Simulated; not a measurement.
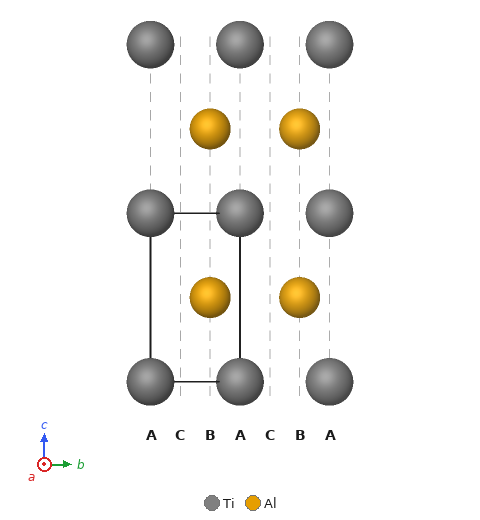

Projection along an edge of the hexagonal mesh, stacking direction c upwards. The dashed lines mark the three columns A (0, 0), B (1/3, 2/3) and C (2/3, 1/3). The sequence starts with the first layer at or above the cell's origin.

System TiAl; source of the atomic positions: the input geometry of an electronic-structure calculation (not necessarily at equilibrium).

Question: List the layers of one repeat.

Answer: Ti(A) – Al(B) (two layers in 4.68 Å).

Question: Taking all atoms as equal spheres, what packing is it?

Answer: As equal spheres, AB: hexagonal close packing.

Cost: the PBE single point behind this (2 atoms in its input) needed 6.7 s of wall time on one thread (processor not recorded). The program was a development build.
